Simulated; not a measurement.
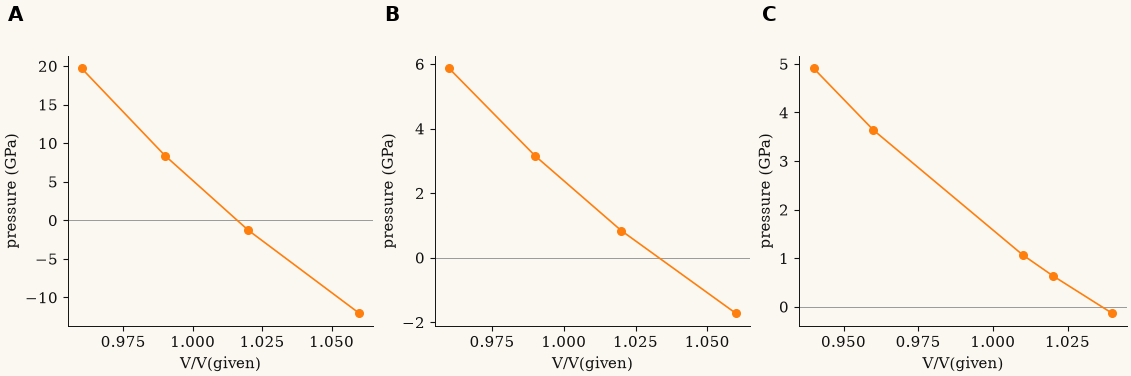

Each panel shows the pressure against V/V(given) for one of these solids: AgBr, Fm-3m (No. 225), 24.0 Å³/atom; TaN, P-62m (No. 189), 11.3 Å³/atom; ZnS, P6_3mc (No. 186), 19.6 Å³/atom.

Computed with an electronic-structure code: periodic Kohn-Sham DFT of a crystal at fixed atoms, scaled to the stated factor times the given cell; pressure positive in compression, energy less spherical unpolarised free atoms. Level: PBE.

> Match the panels to the solids.

A is TaN (pressure from −12.1 GPa to 19.7 GPa); B is ZnS (pressure from −1.726 GPa to 5.864 GPa); C is AgBr (pressure from −0.137 GPa to 4.909 GPa).

For TaN, limits of the calculation: field gradient without spin-orbit coupling on heavy atoms; no gap: field gradients move with the k mesh; no spin-orbit coupling on heavy atoms; the atomic fractions, and in a volume scan the shape, are frozen while scaling, which makes layered, chain and framework solids too stiff.

For ZnS, limits of the calculation: the atomic fractions, and in a volume scan the shape, are frozen while scaling, which makes layered, chain and framework solids too stiff.

Timing: 13 timed runs behind this (inputs of 2 to 6 atoms) needed 1.6 to 50 s of wall time each (median 13 s), on 1 to 2 threads of Intel Xeon 6975P-C (Granite Rapids) or Intel Xeon Platinum 8488C (Sapphire Rapids). The hosts were shared, and the program was a development build.
